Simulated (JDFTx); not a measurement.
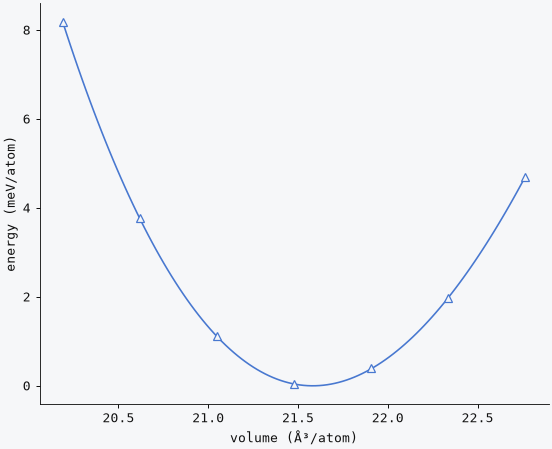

The picture above shows the energy against volume for NaCl, space group Pm-3m (No. 221).

Cell as given: a = 3.502 Å, b = 3.502 Å, c = 3.502 Å, α = 90.00°, β = 90.00°, γ = 90.00°; 2 atoms.

Calculation (JDFTx 1.7.0 (patched build)): plane-wave DFT, no spin polarisation; energies at scaled volumes of the given cell, shape and fractions fixed, counted from the fit's minimum, third-order Birch-Murnaghan fit. Level: PBE.

k mesh 8×8×8; occupations Fermi–Dirac; smearing width 0.05 eV; potentials PseudoDojo SR PBE 0.5 standard; wave cutoff 1197 eV; density cutoff 9578 eV.

This calculation gives: equilibrium volume 21.58 Å³/atom and bulk modulus 25.7 GPa.

Now Na is replaced by Rb on all its sites, which gives RbCl in the same structure. The second calculation uses wave cutoff 789.13 eV and k mesh 7×7×7. How do these quantities change?

The equilibrium volume rises from 21.58 to 32.02 Å³/atom (+48 %) and the bulk modulus falls from 25.7 to 16.7 GPa (−35 %).

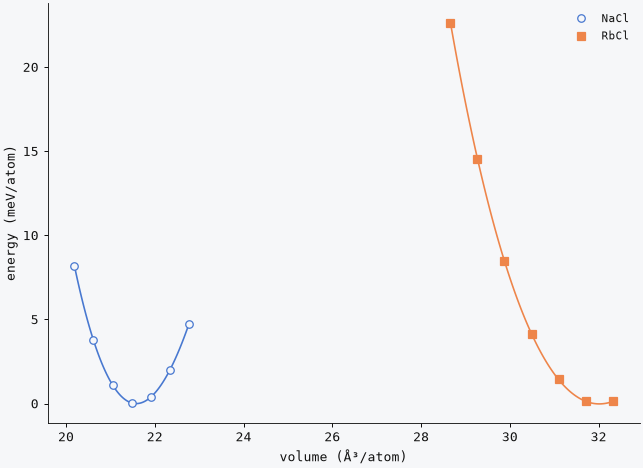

The two results together.

For RbCl, limits of the calculation: empty levels loose; forces may be off by hundredths of eV/Å.

V0 and the bulk modulus come from third-order Birch–Murnaghan fits.
